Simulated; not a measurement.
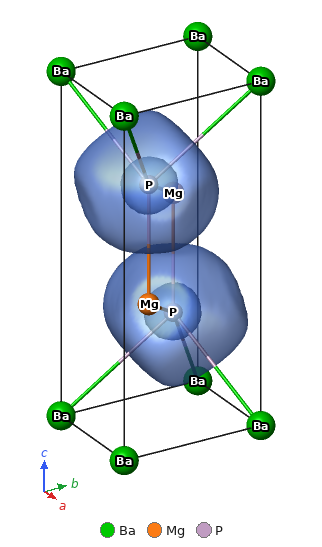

BaMg₂P₂. Isosurface of the ELF at 0.65 (blue), seen slightly off an axis. Only the valence region is drawn (cores and ρ < 0.01 e/Å³ removed). Sticks mark near contacts.

Space group P-3m1; a structure from a database of computed crystals, not necessarily the ambient phase.

Computed with DFT PBE, scalar-relativistic, plane waves, PAW.

In a PAW calculation such maps are meaningful between the atoms, not at the nuclei.

**Identify the bonds, lone pairs and shells in this picture.**

At this value the surface marks out two regions wrapped around P (the valence shell of each), counted in one cell of 5 atoms. Any copies at cell faces, edges or corners count once. Along the contacts the grid gives the following. Mg–P (2.64 Å): the ELF peaks at about 0.85 in the valence shell of P, 1.1 Å from its nucleus, and is about 0.75 at the midpoint. Ba–P (3.28 Å): the ELF peaks at about 0.85 in the valence shell of P, 0.9 Å from its nucleus, and drops to about 0.15 between the two atoms; no shared electron pair shows on this line.

**Metal or insulator at this level of theory?**

It is gapped, with a Kohn–Sham gap of 1.2 eV on the k-point mesh, an upper bound to the gap of this method.

Run time: a run of the PBE cell relaxation behind this (5 atoms in its input) took 8.1 s on 4 threads of Arm Neoverse V1, with a peak memory of 0.47 GiB. Launch command: `dft run input.yaml --threads 4 --pin off --max-ram 9216MiB --backend cpu --events-out ev --progress --plain --runs-dir out`. The host was shared, so the time is rough. The program was a development build.
